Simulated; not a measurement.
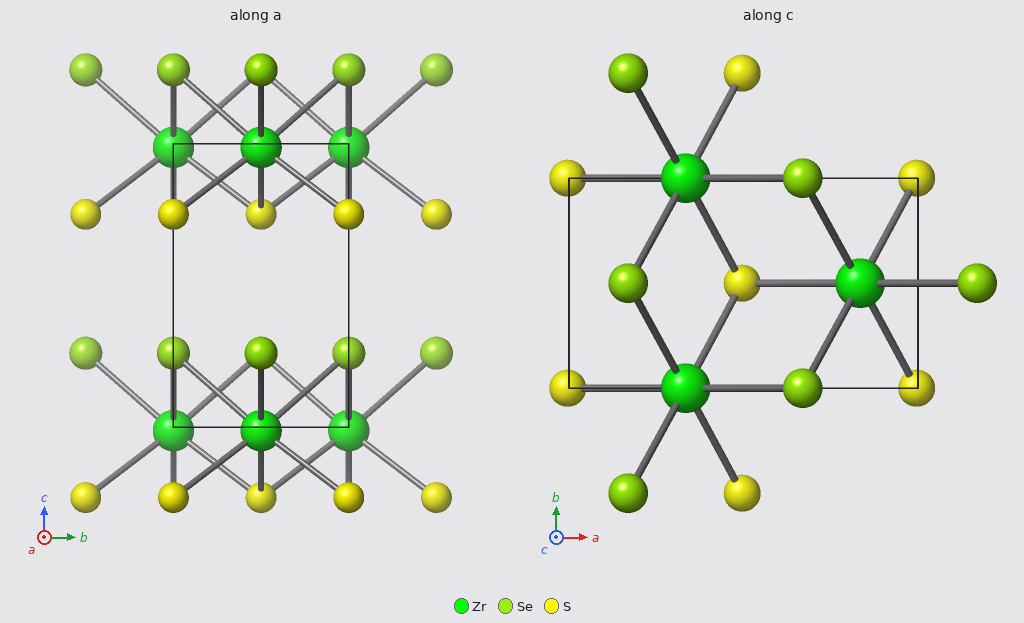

Shown here is a ball-and-stick view of the crystal, taken along the a axis and along the c axis. The edges of the conventional unit cell are marked. Some neighbours outside the box are added.

ZrSeS, space group Cm (No. 8), a = 6.20 Å, b = 3.73 Å, c = 6.03 Å, α = 90.00°, β = 90.00°, γ = 90.00°.

Computational set-up: DFT, HSE06, plane waves, PAW, plane waves up to 420 eV, k-points about 0.34 Å⁻¹ apart, no spin polarisation.

Question: Is it conducting or gapped at this level?

Answer: A semiconductor at this level, with a gap of 0.80 eV, indirect; the smallest direct gap is 1.67 eV.

Question: What is the pressure at this volume?

Answer: The computed pressure is 2.7 GPa (compressed: it would expand). The stress isn't hydrostatic: its largest component is 5.8 GPa in size.

Starting structure: a structure listed in the Materials Project. The cell was then strained or its atoms displaced on purpose. It went into a calculation with the program.

The HSE06 single point behind this (3 atoms in its input) took 42 s of wall time on 4 threads of AMD EPYC 9R45 (Zen 5), with a peak memory of 2.8 GiB. The host was shared with other jobs. The program was a development build.
